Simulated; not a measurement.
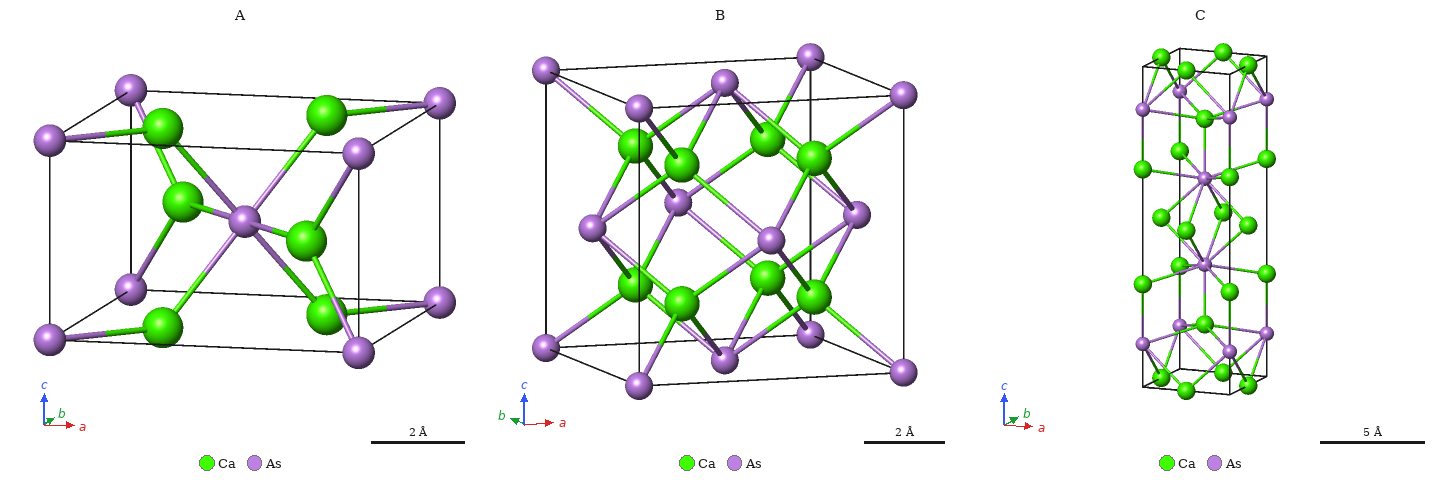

Three structures of Ca2As, each relaxed to rest (conventional cells in solid outline, small ones repeated, each panel with its own scale). Method: DFT PBE, scalar-relativistic, plane waves, PAW, without spin polarisation.

Give the type and space group of each panel.

A: 6 atoms a cell on a primitive orthorhombic lattice, Pnnm; B: antifluorite, Fm-3m; C: 12 atoms a cell on a body-centred tetragonal lattice, I4/mmm.

Rank them by energy, lowest first.

C, then B (+26 meV/atom) and A (+84 meV/atom), energies at zero smearing.

Collect the results in a table.

| panel | structure | E − E(lowest) (meV/atom) | volume (Å³/atom) | gap (eV) |
| --- | --- | --- | --- | --- |
| C | I4/mmm | 0 | 27.6 | metal |
| B | Fm-3m | 26 | 28.7 | metal |
| A | Pnnm | 84 | 34.5 | metal |

Some of these may be structure types tried for this composition rather than known phases, and the most stable form need not be among them. Gaps are taken on the k-mesh or band path of each run.

Cost: 3 timed runs behind this (PBE cell relaxation; inputs of 3 to 6 atoms) took 28 s to 5.9 min of wall time each, on one thread of Arm Neoverse V1. The hosts were shared, and the program was a development build.
